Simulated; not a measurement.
# What a change does: single-point calculation on CuS

System: CuS (I-4m2, 2 atoms in the cell).
Method of run A: DFT LDA, scalar-relativistic, plane waves, PAW, no spin polarisation.

The structure derives from a Materials Project entry. Text and figures count atoms from 1; the logs count them from 0 in places.

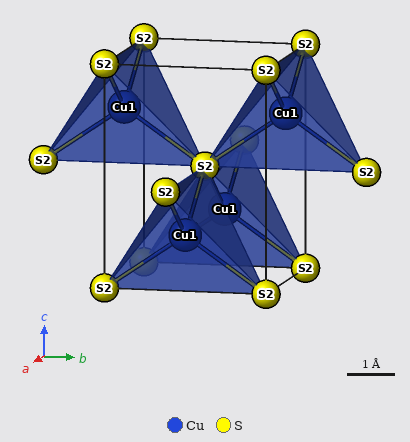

The input geometry (polyhedral view of the cell 2 times as large as that of the calculation, set on its symmetry axes, seen slightly off an axis; polyhedra are completed across the faces of the cell; atoms are numbered from 1 in the order of the input).

### Input, run A
```yaml
crystal:
  lattice:
    - [0.0, 2.445983858, 2.5346982984]
    - [2.5346982984, 0.0, 2.5346982984]
    - [2.5346982984, 2.445983858, 0.0]
  atoms:
    - { symbol: Cu, position: [0.25, 0.25, 0.25] }
    - { symbol: S, position: [0.0, 0.0, 0.0] }
basis:
  ecutwfc: 520.0
kpoints:
  mp_grid: { grid: [16, 16, 16] }
hamiltonian:
  xc: lda
  pseudopotentials: { kind: paw }
scf:
  occupations: { method: gaussian, width: 0.15 }
output:
  forces: true
  stress: true
  eigenvalues: true
  write_density: true
  write_potential: true
  elf: true
  volumetric_format: npy
```

Launched with:
```bash
dft run input.yaml --threads 1 --pin off --max-ram 2048MiB --backend cpu --events-out ev --progress --plain --runs-dir out
```

Hardware: 1 thread of Arm Neoverse N1, 98 GiB of memory available, shared host.

### Output, shortened to warnings, some set-up lines, iterations and results (run A)
```
Basis set: ecut = 520 eV, 861 PW (Γ)
Symmetry: 8 space group operations
k-points: 349 of 4096 (time reversal used)
Initial density: superposition of atomic densities (neutral atoms: chi_scale 0, normalization atom), corrected by the library's trained network
[...]
SCF iter   1: F=—  HF=-7425.720526 eV  |F-HF|=—  |Δ(HF+E_count)|=         —  Δρ=1.25e-2  dr2=2.34e-2  ethr=1.77e-3  ⟨swp⟩=5.0  Hψ=29998  notcnv=0
SCF iter   2: F=—  HF=-7425.729379 eV  |F-HF|=—  |Δ(HF+E_count)|=   8.85e-3  Δρ=1.83e-2  dr2=5.47e-2  ethr=9.36e-5  ⟨swp⟩=2.0  Hψ=14574  notcnv=0  defer=43
SCF iter   3: F=—  HF=-7425.712371 eV  |F-HF|=—  |Δ(HF+E_count)|=   1.70e-2  Δρ=9.28e-4  dr2=1.69e-4  ethr=9.36e-5  ⟨swp⟩=2.1  Hψ=11433  notcnv=0  defer=43
SCF iter   4: F=—  HF=-7425.712314 eV  |F-HF|=—  |Δ(HF+E_count)|=   5.68e-5  Δρ=3.81e-4  dr2=2.83e-5  ethr=6.76e-7  ⟨swp⟩=2.3  Hψ=10440  notcnv=0  defer=43
SCF iter   5: F=—  HF=-7425.712305 eV  |F-HF|=—  |Δ(HF+E_count)|=   8.44e-6  Δρ=2.29e-4  dr2=1.04e-5  ethr=1.13e-7  ⟨swp⟩=1.0  Hψ=5872  notcnv=0  defer=43
SCF iter   6: F=—  HF=-7425.712303 eV  |F-HF|=—  |Δ(HF+E_count)|=   2.25e-6  Δρ=5.42e-5  dr2=6.39e-7  ethr=4.15e-8  ⟨swp⟩=2.7  Hψ=8060  notcnv=0  defer=43
SCF iter   7: F=-7425.712303 eV  HF=-7425.712303 eV  |F-HF|=1.99e-9  |Δ(HF+E_count)|=   1.31e-7  Δρ=2.75e-6  dr2=1.72e-9  ethr=4.00e-10  ⟨swp⟩=9.4  Hψ=40836  notcnv=0
SCF 1 converged in 7 iterations: F = -7425.712303 eV  dr2 = 1.72e-9
SCF converged after 7 iterations
Free energy (F): -7425.712303 eV
Harris-Foulkes:  -7425.712303 eV  (|F-HF|=1.99e-9)
Internal energy: -7425.696207 eV  (E = F + TS)
E sigma→0 (E₀):  -7425.704255 eV
Entropy (-TS):   -0.016096 eV (-8.048 meV/atom)
Fermi energy:    9.600228 eV
--- Per-component energies (eV) ---
  E_band       = -479.417721
  E_kinetic    = 408.929423
  E_local      = -5410.463232  (includes V_loc(G=0)·N_el)
  E_nonlocal   = 421.129721
  E_hartree    = 2378.514836
  E_xc         = -186.527998
  E_vxc        = -204.848083  (∫ρ·V_xc dr)
  E_paw        = -2158.760769  (= ΣΔE_a)
  E_vpaw       = -451.191670  (= ΣTr[D̂ρ^β])
  E_aug_tail   = 0.000102  (compensation charges beyond the density's cutoff)
  E_ewald      = -2879.121148
  E_core_change = 0.602858  (= ΣΔE_core)
  E_smearing   = -0.016096  (= −TS)
  E_closure    = 0.000000  (closes the sum)
  Σ components = -7425.712303   (vs F -7425.712303, Δ=0.00e0)
--- Forces (eV/Å), atoms counted from 1 ---
  atom   1  Cu     0.00000000     0.00000000    -0.00000000
  atom   2  S      0.00000000     0.00000000     0.00000000
  max |Σ_I F_I| component: 1.32e-16 eV/Å
--- Stress (GPa, compression-positive) ---
        3.934993       0.000000       0.000000
       -0.000000       4.506838      -0.000000
        0.000000      -0.000000       3.934993
  P = ⅓ Tr σ = 4.1256 GPa (41.256 kbar)
```

For run B the input was changed thus:
```diff
-    - [0.0, 2.445983858, 2.5346982984]
+    - [0.0, 2.3572694175, 2.5346982984]
-    - [2.5346982984, 2.445983858, 0.0]
+    - [2.5346982984, 2.3572694175, 0.0]
```

How does run B compare with run A?

With the same functional and potentials, run B lies 24.9 meV per atom higher. The pressure goes from 4.13 to 9.01 GPa. The volume per atom goes from 15.71 to 15.14 Å³. The number of SCF iterations is the same. The plane waves at Γ go from 861 to 821.

### Output, shortened to warnings, some set-up lines, iterations and results (run B)
```
Basis set: ecut = 520 eV, 821 PW (Γ)
Symmetry: 8 space group operations
k-points: 349 of 4096 (time reversal used)
Initial density: superposition of atomic densities (neutral atoms: chi_scale 0, normalization atom), corrected by the library's trained network
[...]
SCF iter   1: F=—  HF=-7425.670794 eV  |F-HF|=—  |Δ(HF+E_count)|=         —  Δρ=1.29e-2  dr2=2.36e-2  ethr=1.77e-3  ⟨swp⟩=5.0  Hψ=29944  notcnv=0
SCF iter   2: F=—  HF=-7425.680004 eV  |F-HF|=—  |Δ(HF+E_count)|=   9.21e-3  Δρ=1.89e-2  dr2=5.60e-2  ethr=9.46e-5  ⟨swp⟩=2.0  Hψ=14578  notcnv=0  defer=50
SCF iter   3: F=—  HF=-7425.662480 eV  |F-HF|=—  |Δ(HF+E_count)|=   1.75e-2  Δρ=9.40e-4  dr2=1.59e-4  ethr=9.46e-5  ⟨swp⟩=2.0  Hψ=11451  notcnv=0  defer=50
SCF iter   4: F=—  HF=-7425.662426 eV  |F-HF|=—  |Δ(HF+E_count)|=   5.43e-5  Δρ=3.71e-4  dr2=2.59e-5  ethr=6.37e-7  ⟨swp⟩=2.4  Hψ=10488  notcnv=0  defer=50
SCF iter   5: F=—  HF=-7425.662420 eV  |F-HF|=—  |Δ(HF+E_count)|=   5.47e-6  Δρ=2.14e-4  dr2=8.63e-6  ethr=1.03e-7  ⟨swp⟩=1.0  Hψ=5872  notcnv=0  defer=50
SCF iter   6: F=—  HF=-7425.662419 eV  |F-HF|=—  |Δ(HF+E_count)|=   1.89e-6  Δρ=5.35e-5  dr2=5.94e-7  ethr=3.45e-8  ⟨swp⟩=2.6  Hψ=7984  notcnv=0  defer=50
SCF iter   7: F=-7425.662418 eV  HF=-7425.662418 eV  |F-HF|=1.63e-9  |Δ(HF+E_count)|=   1.25e-7  Δρ=2.46e-6  dr2=1.39e-9  ethr=4.00e-10  ⟨swp⟩=9.4  Hψ=40834  notcnv=0
SCF 1 converged in 7 iterations: F = -7425.662418 eV  dr2 = 1.39e-9
SCF converged after 7 iterations
Free energy (F): -7425.662418 eV
Harris-Foulkes:  -7425.662418 eV  (|F-HF|=1.63e-9)
Internal energy: -7425.647447 eV  (E = F + TS)
E sigma→0 (E₀):  -7425.654933 eV
Entropy (-TS):   -0.014971 eV (-7.486 meV/atom)
Fermi energy:    10.224646 eV
--- Per-component energies (eV) ---
  E_band       = -467.546103
  E_kinetic    = 410.203684
  E_local      = -5349.292508  (includes V_loc(G=0)·N_el)
  E_nonlocal   = 420.830659
  E_hartree    = 2353.398187
  E_xc         = -187.196884
  E_vxc        = -205.718359  (∫ρ·V_xc dr)
  E_paw        = -2158.348375  (= ΣΔE_a)
  E_vpaw       = -450.362806  (= ΣTr[D̂ρ^β])
  E_aug_tail   = 0.000101  (compensation charges beyond the density's cutoff)
  E_ewald      = -2915.845170
  E_core_change = 0.602858  (= ΣΔE_core)
  E_smearing   = -0.014971  (= −TS)
  E_closure    = -0.000000  (closes the sum)
  Σ components = -7425.662418   (vs F -7425.662418, Δ=0.00e0)
--- Forces (eV/Å), atoms counted from 1 ---
  atom   1  Cu     0.00000000     0.00000000     0.00000000
  atom   2  S      0.00000000     0.00000000     0.00000000
  max |Σ_I F_I| component: 1.39e-16 eV/Å
--- Stress (GPa, compression-positive) ---
        8.707567       0.000000       0.000000
        0.000000       9.627453      -0.000000
        0.000000      -0.000000       8.707567
  P = ⅓ Tr σ = 9.0142 GPa (90.142 kbar)
```

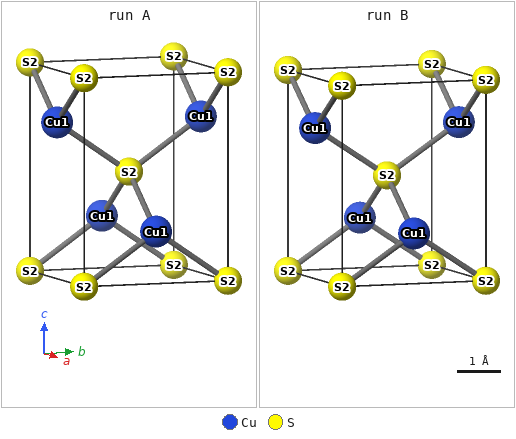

The two input geometries at one scale (ball-and-stick view of the cell 2 times as large as that of the calculation, set on its symmetry axes, seen slightly off an axis). No atom moves by more than 0.005 Å relative to the cell. The volume changes by −3.6 %, with a = b stay at 3.585 Å, c 4.892 → 4.715 Å (−3.6 %). Among the contacts that change: Cu1–S2 2.170 → 2.145 Å.

### The two runs side by side

```csv
quantity,run A,run B
outcome,converged,converged
free energy per atom (eV),−3712.8562,−3712.8312
"energy per atom, smearing taken to zero (eV)",−3712.8521,−3712.8275
gap on the mesh (eV),0.00,0.00
pressure (GPa),4.13,9.01
volume per atom (Å³),15.71,15.14
largest force (eV/Å),0.000,0.000
SCF iterations,7,7
irreducible k-points,349,349
plane waves at Γ,861,821
wall time (shared host),68 s,63 s
```

For both runs: The cell holds an odd number of electrons but the run has no spin polarisation. For run B: The cell is under a pressure of 9.0 GPa at this level, so it is not at its volume of zero pressure.
